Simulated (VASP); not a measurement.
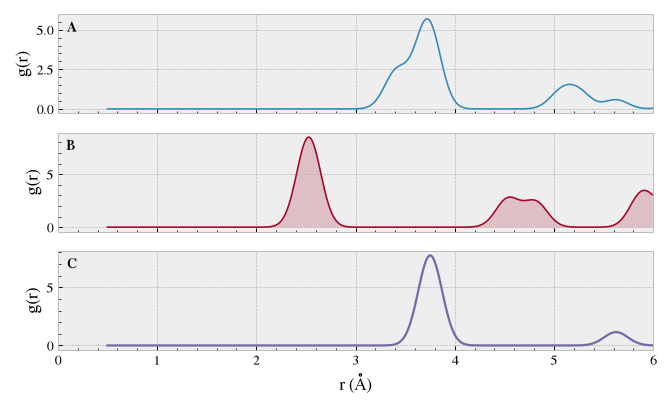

Partial pair correlation functions g(r) computed from the static structure of CoTe2, each distance broadened by a Gaussian of σ = 0.12 Å. It is based on a cell listed in the Materials Project, as set up for an electronic-structure calculation.

```
CELL_PARAMETERS angstrom
3.75736 0.00000 0.00000
-1.87868 3.25397 0.00000
0.00000 0.00000 5.62776
ATOMIC_POSITIONS crystal
Te 0.33333 0.66667 0.23538
Te 0.66667 0.33333 0.76462
Co 0.00000 0.00000 0.00000
```

Which pair of elements belongs to which panel?

panel A is Te–Te (first distance 3.42 Å); panel B is Te–Co (first distance 2.54 Å); panel C is Co–Co (first distance 3.76 Å).

Give the first two coordination shells of each pair (distances closer than 0.12 Å counted as one shell; neighbours averaged over all atoms of the first element).

| pair | first shell (Å) | neighbours in it | second shell (Å) | neighbours in the second |
| --- | --- | --- | --- | --- |
| Te–Te | 3.42 | 3 Te per Te | 3.68–3.76 | 9 |
| Te–Co | 2.54 | 3 Co per Te | 4.54 | 3 |
| Co–Co | 3.76 | 6 Co per Co | 5.63 | 2 |

Cost: the PBE single point behind this (3 atoms in its input) took 4.1 min of wall time on one MPI rank of AMD EPYC 7R43 (Zen 3). Launch command: `mpirun -np 1 vasp_std > vasp.out`. The host was shared, so the time is rough.
